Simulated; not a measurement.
```
Mn S
1.0
     3.95358    0.00000    0.00000
    -1.97679    3.42390    0.00000
     0.00000    0.00000    6.34253
Mn S
2 2
Direct
  0.66667 0.33333 0.49884
  0.33333 0.66667 0.99884
  0.33333 0.66667 0.62615
  0.66667 0.33333 0.12615
```

Space group P6₃mc; a cell that goes back to a database of computed crystals (as listed there, or changed since), not necessarily the ambient phase; computed pressure about −4 GPa in this cell; the program warned that a starting moment wasn't kept.

Method: Kohn-Sham DFT of a periodic cell, PBEsol, built-in PAW.

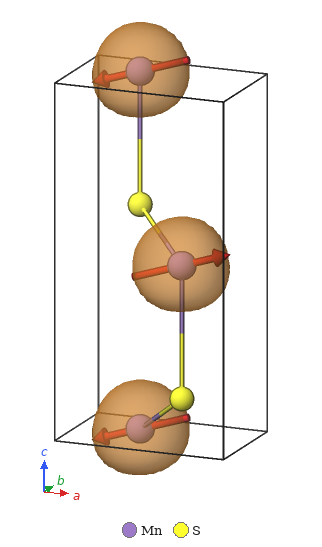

MnS. Isosurface of the size of the magnetisation density at 0.3 e/Å³ (orange), with the spin moments of the magnetic sites as arrows; seen slightly off an axis.

The density is the valence pseudo-density of a PAW calculation; it isn't the true density close to the nuclei.

How are the spin moments arranged, and how large are they?

Answer. Spin moments: Mn 3.9 μB. They are collinear, and cancel (antiferromagnetic).

Run time: the PBEsol single point behind this (4 atoms in its input) took 42 s (wall time) on 2 threads of AMD EPYC 7R43 (Zen 3), with a peak memory of 0.54 GiB. The host was shared, and the program was a development build.
